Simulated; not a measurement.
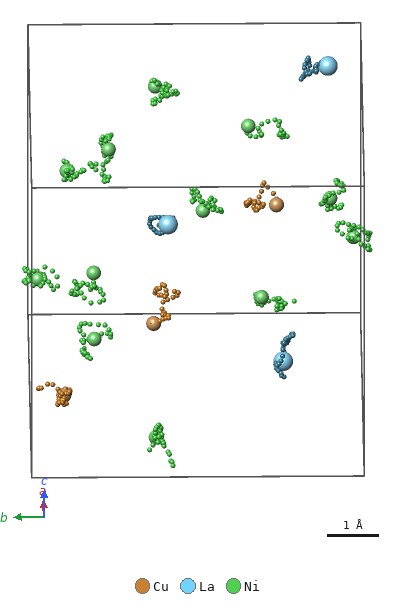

Molecular dynamics of an amorphous cell of composition LaCuNi4 (18 atoms in the cell), 405 fs long. Dots mark each atom's position at evenly spaced times, in the colour of its element; spheres stand at the starting positions. Seen from a free direction in the simulation cell.

The calculation used DFT PBEsol, scalar-relativistic, plane waves, PAW. Run with plane-wave cutoff 420 eV; k-point mesh 1 × 1 × 1; Gaussian smearing 0.1 eV; spin collinear; Langevin thermostat (NVT); set temperature 2040 K; time step 3 fs; friction 0.04 per fs.

Input file:
```yaml
crystal:
  lattice:
    - [6.602350822, 0.0, 0.0]
    - [0.0, 6.602350822, 0.0]
    - [0.0, 0.0, 6.602350822]
  atoms:
    - { symbol: Cu, position: [0.5443376302, 0.2576635271, 0.6307262538] }
    - { symbol: Cu, position: [0.4373290784, 0.6282739454, 0.2839428032] }
    - { symbol: Cu, position: [0.3923325297, 0.8991942658, 1.0625651664] }
    - { symbol: La, position: [0.823835047, 0.1001002549, 0.951405366] }
    - { symbol: La, position: [0.214454978, 0.5874578774, 0.7502741271] }
    - { symbol: La, position: [0.1852729479, 0.2414190101, 0.2929904896] }
    - { symbol: Ni, position: [0.1265449266, 0.8102815413, 0.4063770727], spin: 0.198 }
    - { symbol: Ni, position: [0.8854474955, 0.4751566653, 0.420096277], spin: 0.198 }
    - { symbol: Ni, position: [0.2160559229, 0.0300765599, 0.7035018473], spin: 0.198 }
    - { symbol: Ni, position: [0.4781877069, 0.9763466338, 0.4161546507], spin: 0.198 }
    - { symbol: Ni, position: [0.4368746948, 0.3437804293, -0.0363061592], spin: 0.198 }
    - { symbol: Ni, position: [0.5537647269, 0.8880962491, 0.7464414014], spin: 0.198 }
    - { symbol: Ni, position: [1.0309602115, 0.625942806, 0.1201235774], spin: 0.198 }
    - { symbol: Ni, position: [0.7604521685, 0.8050476479, 0.2774775303], spin: 0.198 }
    - { symbol: Ni, position: [0.618572098, 0.3017410092, 0.2703836933], spin: 0.198 }
    - { symbol: Ni, position: [0.8595218814, 0.759349531, 0.6473585114], spin: 0.198 }
    - { symbol: Ni, position: [0.8455420123, 0.0932690517, 0.4827871293], spin: 0.198 }
    - { symbol: Ni, position: [0.6842415863, 0.621035766, -0.0371878149], spin: 0.198 }
basis:
  ecutwfc: 420
kpoints:
  mp_grid: { grid: [1, 1, 1] }
hamiltonian:
  xc: pbesol
scf:
  occupations: { method: gaussian, width: 0.1 }
  lower_state_search: "off"
  convergence: { dr2_threshold: 1.0e-06 }
output:
  forces: true
  stress: true
  eigenvalues: true
  populations: true
magnetization:
  spin_polarized: true
md:
  timestep: 3.0
  n_steps: 135
  ensemble: nvt_langevin
  friction: 0.04
  temperature: 2040
  initial_velocities: maxwell_boltzmann
  seed: 254735
```

Command:
```bash
dft run input.yaml --threads 8 --pin off --max-ram 14336MiB --backend cpu --events-out ev --progress --plain --runs-dir out
```

Describe the motion.

Answer. Root-mean-square distances from the starting positions over the second half, with the common drift of all atoms taken out: Cu 0.59 Å, La 0.48 Å, Ni 0.43 Å. Against the typical shortest distance between atoms in the first frame, about 2.3 Å these are large excursions, but over 405 fs one can't yet tell strong vibration from the start of diffusion.

Limits of the set-up: the k-point mesh may be coarse for a cell with partly filled bands; the periodic images lie only 6.6 Å apart, so the values are limited by the cell's size.

The run took 17 min on 8 threads of Arm Neoverse N1, with other jobs on the host, peak memory 0.81 GiB.
